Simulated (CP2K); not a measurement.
MgI₂: single-point calculation

MgI₂ (P-3m1, 3 atoms in the cell), computed with DFT, PBE, Gaussian and plane waves, basis DZVP-MOLOPT-SR-GTH, GTH potentials (CP2K 2026.2).

The structure derives from an entry of the Crystallography Open Database. The geometry comes from this level: r2scan-rvv10.

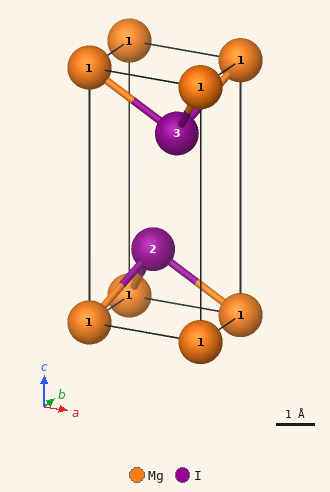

*The structure (ball-and-stick view of the cell of the calculation, seen slightly off an axis; atoms are numbered from 1 in the order of the input).*

Results in brief

| quantity | value |
| --- | --- |
| outcome | converged |
| space group (tolerance 0.01 Å) | P-3m1 (164) |
| electrons treated | 24 |
| free energy | −2349.1150 eV |
| band gap | 3.47 eV |
| pressure | 2.03 GPa |
| largest force (length of the vector) | 0.202 eV/Å |
| hardware | 2 threads of Arm Neoverse V2, 24 GiB of memory available, shared host |
| wall time | 6.9 s (CPU time 13 s) |
| peak memory | 0.48 GiB |

Input file
```
&GLOBAL
 PROJECT run
 RUN_TYPE ENERGY_FORCE
 PRINT_LEVEL LOW
&END GLOBAL
&FORCE_EVAL
 METHOD QS
 STRESS_TENSOR ANALYTICAL
 &DFT
  BASIS_SET_FILE_NAME BASIS_MOLOPT
  POTENTIAL_FILE_NAME GTH_POTENTIALS
  &QS
   EXTRAPOLATION USE_GUESS
  &END QS
  &MGRID
   CUTOFF 700
   REL_CUTOFF 50
  &END MGRID
  &XC
   &XC_FUNCTIONAL PBE
   &END XC_FUNCTIONAL
  &END XC
  &KPOINTS
   SCHEME MONKHORST-PACK 5 5 3
   SYMMETRY F
   FULL_GRID F
  &END KPOINTS
  &SCF
   ADDED_MOS 9
   EPS_SCF 1e-6
   MAX_SCF 80
   &DIAGONALIZATION
   &END DIAGONALIZATION
   &MIXING
    METHOD BROYDEN_MIXING
    ALPHA 0.3
   &END MIXING
   &SMEAR
    METHOD FERMI_DIRAC
    ELECTRONIC_TEMPERATURE [K] 232
   &END SMEAR
   &PRINT
    &ITERATION_INFO
    &END ITERATION_INFO
   &END PRINT
  &END SCF
  &PRINT
   &BAND_STRUCTURE
    FILE_NAME bands.bs
    ADDED_MOS 6
    &KPOINT_SET
     UNITS B_VECTOR
     SPECIAL_POINT 0.00000000 0.00000000 0.00000000
     NPOINTS 0
    &END KPOINT_SET
    &KPOINT_SET
     UNITS B_VECTOR
     SPECIAL_POINT 0.50000000 0.00000000 0.00000000
     NPOINTS 0
    &END KPOINT_SET
    &KPOINT_SET
     UNITS B_VECTOR
     SPECIAL_POINT 0.33333333 0.33333333 0.00000000
     NPOINTS 0
    &END KPOINT_SET
    &KPOINT_SET
     UNITS B_VECTOR
     SPECIAL_POINT 0.00000000 0.00000000 0.50000000
     NPOINTS 0
    &END KPOINT_SET
    &KPOINT_SET
     UNITS B_VECTOR
     SPECIAL_POINT 0.50000000 0.00000000 0.50000000
     NPOINTS 0
    &END KPOINT_SET
    &KPOINT_SET
     UNITS B_VECTOR
     SPECIAL_POINT 0.33333333 0.33333333 0.50000000
     NPOINTS 0
    &END KPOINT_SET
    &KPOINT_SET
     UNITS B_VECTOR
     SPECIAL_POINT 0.00000000 0.46875000 0.32291700
     NPOINTS 0
    &END KPOINT_SET
   &END BAND_STRUCTURE
  &END PRINT
 &END DFT
 &SUBSYS
  &CELL
   A 4.15663778 0.00000000 0.00000000
   B -2.07831889 3.59975391 0.00000000
   C 0.00000000 0.00000000 6.87561197
  &END CELL
  &COORD
   SCALED
   Mg -0.00000000 -0.00000000 0.00000000
   I 0.33333333 0.66666667 0.24257398
   I 0.66666667 0.33333333 0.75742602
  &END COORD
  &KIND Mg
   BASIS_SET DZVP-MOLOPT-SR-GTH
   POTENTIAL GTH-PBE
  &END KIND
  &KIND I
   BASIS_SET DZVP-MOLOPT-SR-GTH
   POTENTIAL GTH-PBE
  &END KIND
 &END SUBSYS
 &PRINT
  &STRESS_TENSOR
  &END STRESS_TENSOR
  &FORCES
  &END FORCES
 &END PRINT
&END FORCE_EVAL
```

Command:
```bash
cp2k.psmp -i run.inp
```

The program's output
```
tonp8c

 CP2K| version string:                                       CP2K version 2026.2
 CP2K|            -lib tblite libvori libbqb
 CP2K| Input file name                                                   run.inp

 GLOBAL| Force Environment number                                              1
 GLOBAL| Cholesky decomposition library                                ScaLAPACK
 GLOBAL| Direct generalized diagonalization requested                          F
 GLOBAL| Matrix multiplication library                                 ScaLAPACK

 GENERATE|  Preliminary Number of Bonds generated:                             0
 GENERATE|  Achieved consistency in connectivity generation.

 *******************************************************************************
 *******************************************************************************
 **                                                                           **
 **     #####                         ##              ##                      **
 **    ##   ##            ##          ##              ##                      **
 **   ##     ##                       ##            ######                    **
 **   ##     ##  ##   ##  ##   #####  ##  ##   ####   ##    #####    #####    **
 **   ##     ##  ##   ##  ##  ##      ## ##   ##      ##   ##   ##  ##   ##   **
 **   ##  ## ##  ##   ##  ##  ##      ####     ###    ##   ######   ######    **
 **    ##  ###   ##   ##  ##  ##      ## ##      ##   ##   ##       ##        **
 **     #######   #####   ##   #####  ##  ##  ####    ##    #####   ##        **
 **           ##                                                    ##        **
 **                                                                           **
 **                                                ... make the atoms dance   **
 **                                                                           **
 **                      J. Chem. Phys. 152, 194103 (2020)                    **
 **                                                                           **
 *******************************************************************************

 TOTAL NUMBERS AND MAXIMUM NUMBERS

  Total number of            - Atomic kinds:                                   2
                             - Atoms:                                          3
                             - Shell sets:                                     3
                             - Shells:                                        15
                             - Primitive Cartesian functions:                 17
                             - Cartesian basis functions:                     37
                             - Spherical basis functions:                     35

  Maximum angular momentum of- Orbital basis functions:                        2
                             - Local part of the GTH pseudopotential:          2
                             - Non-local part of the GTH pseudopotential:      4

 SCF PARAMETERS         Density guess:                                    ATOMIC
                        --------------------------------------------------------
                        max_scf:                                              80
                        max_scf_history:                                       0
                        max_diis:                                              4
                        --------------------------------------------------------
                        eps_scf:                                        1.00E-06
                        eps_scf_history:                                0.00E+00
                        eps_diis:                                       1.00E-01
                        eps_eigval:                                     1.00E-05
                        --------------------------------------------------------
                        level_shift [a.u.]:                             0.000000
                        added MOs                                         9    0
                        --------------------------------------------------------
                        Mixing method:                            BROYDEN_MIXING
                                                charge density mixing in g-space
                        --------------------------------------------------------
                        Smear method:                                FERMI_DIRAC
                        Electronic temperature [K]:                        232.0
                        Electronic temperature [a.u.]:                  7.35E-04
                        Accuracy threshold:                             1.00E-10
                        --------------------------------------------------------
                        No outer SCF

 Extrapolation method: initial_guess

 Number of electrons:                                                         24
 Number of occupied orbitals:                                                 12
 Number of molecular orbitals:                                                21

 Number of orbital functions:                                                 35
 Number of independent orbital functions:                                     35

 SCF WAVEFUNCTION OPTIMIZATION

  ------------------------------------------------------------------------------
     1 NoMix/Diag. 0.30E+00    0.3     1.78742438       -86.4718128266 -8.65E+01
     2 Broy./Diag. 0.30E+00    0.5     0.04117704       -86.2352630955  2.37E-01
     3 Broy./Diag. 0.30E+00    0.5     0.06477832       -86.3104544609 -7.52E-02
     4 Broy./Diag. 0.30E+00    0.5     0.00455073       -86.3427310341 -3.23E-02
     5 Broy./Diag. 0.30E+00    0.5     0.00234022       -86.3395188622  3.21E-03
     6 Broy./Diag. 0.30E+00    0.5     0.00099230       -86.3330192542  6.50E-03
     7 Broy./Diag. 0.30E+00    0.5     0.00003180       -86.3292901346  3.73E-03
     8 Broy./Diag. 0.30E+00    0.5     0.00004648       -86.3283272004  9.63E-04
     9 Broy./Diag. 0.30E+00    0.5     0.00000600       -86.3282382796  8.89E-05
    10 Broy./Diag. 0.30E+00    0.5     0.00000397       -86.3283840868 -1.46E-04
    11 Broy./Diag. 0.30E+00    0.5     0.00000103       -86.3283976066 -1.35E-05
    12 Broy./Diag. 0.30E+00    0.5     0.00000019       -86.3283867463  1.09E-05

  *** SCF run converged in    12 steps ***

  Electronic density on regular grids:        -23.9999998106        0.0000001894
  Core density on regular grids:               23.9999999969       -0.0000000031
  Total charge density on r-space grids:        0.0000001862
  Total charge density g-space grids:           0.0000001862

  Overlap energy of the core charge distribution:               0.00000000000000
  Self energy of the core charge distribution:               -195.71329376830329
  Core Hamiltonian energy:                                     53.15554124026784
  Hartree energy:                                              69.41082657495282
  Exchange-correlation energy:                                -13.18146079320302
  Electronic entropic energy:                                  -0.00000000000000
  Fermi energy:                                                 0.15745919666434

  Total energy:                                               -86.32838674628566
  Total energy (extrapolated to T->0):                        -86.32838674628566

 KPOINTS| Band Structure Calculation
 KPOINTS| Number of k-point sets                                               7
 KPOINTS| Number of added MOs/bands                                            6
 KPOINTS| Number of k-points in set    1                                       1
 KPOINTS| In units of b-vector [2pi/Bohr]
 KPOINTS| Special point     1 not specifi     0.000000     0.000000     0.000000
 KPOINTS| Time for k-point line                                            0.002
 KPOINTS| Number of k-points in set    2                                       1
 KPOINTS| In units of b-vector [2pi/Bohr]
 KPOINTS| Special point     1 not specifi     0.500000     0.000000     0.000000
 KPOINTS| Time for k-point line                                            0.002
 KPOINTS| Number of k-points in set    3                                       1
 KPOINTS| In units of b-vector [2pi/Bohr]
 KPOINTS| Special point     1 not specifi     0.333333     0.333333     0.000000
 KPOINTS| Time for k-point line                                            0.002
 KPOINTS| Number of k-points in set    4                                       1
 KPOINTS| In units of b-vector [2pi/Bohr]
 KPOINTS| Special point     1 not specifi     0.000000     0.000000     0.500000
 KPOINTS| Time for k-point line                                            0.002
 KPOINTS| Number of k-points in set    5                                       1
 KPOINTS| In units of b-vector [2pi/Bohr]
 KPOINTS| Special point     1 not specifi     0.500000     0.000000     0.500000
 KPOINTS| Time for k-point line                                            0.001
 KPOINTS| Number of k-points in set    6                                       1
 KPOINTS| In units of b-vector [2pi/Bohr]
 KPOINTS| Special point     1 not specifi     0.333333     0.333333     0.500000
 KPOINTS| Time for k-point line                                            0.001
 KPOINTS| Number of k-points in set    7                                       1
 KPOINTS| In units of b-vector [2pi/Bohr]
 KPOINTS| Special point     1 not specifi     0.000000     0.468750     0.322917
 KPOINTS| Time for k-point line                                            0.001

 ENERGY| Total FORCE_EVAL ( QS ) energy [hartree]            -86.328385593870436

 FORCES| Atomic forces [hartree/bohr]
 FORCES|   Atom     x               y               z               |f|
 FORCES|      1 -1.93778227E-11 -4.64746542E-09 -1.35474295E-09   4.84093367E-09
 FORCES|      2 -1.08503519E-05  6.37457738E-06  3.92501253E-03   3.92503270E-03
 FORCES|      3  1.08503531E-05 -6.36979425E-06 -3.92501108E-03   3.92503125E-03
 FORCES| Sum    -1.81442542E-11  1.35666093E-10  8.77741950E-11
 FORCES| Total atomic force                                       1.62600160E-10

 STRESS| Analytical stress tensor [bar]
 STRESS|                        x                   y                   z
 STRESS|      x        2.08532693002E+04  -5.10869403483E+02  -2.78489665490E+01
 STRESS|      y       -5.10869403483E+02   2.02636624757E+04   1.63757871083E+01
 STRESS|      z       -2.78489665490E+01   1.63757871083E+01   1.96462319116E+04
 STRESS| 1/3 Trace                                             2.02543878959E+04
 STRESS| Determinant                                           8.29663442771E+12

 STRESS| Eigenvectors and eigenvalues of the analytical stress tensor [bar]
 STRESS|                        1                   2                   3
 STRESS| Eigenvalues   1.96455372104E+04   1.99686384860E+04   2.11489879912E+04
 STRESS|      x           0.018219250833      0.500112036957      0.865769027738
 STRESS|      y          -0.011428656791      0.865960353497     -0.499982051654
 STRESS|      z           0.999768695601      0.000785278668     -0.021492757719
```

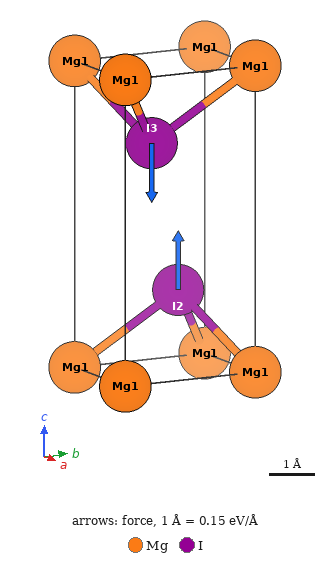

*Forces on the atoms as blue arrows (ball-and-stick view of the cell of the calculation, seen slightly off an axis; atoms are numbered from 1 in the order of the input).*

The largest act on I2, I3 (0.20 eV/Å). The geometry is not a stationary point of this energy.
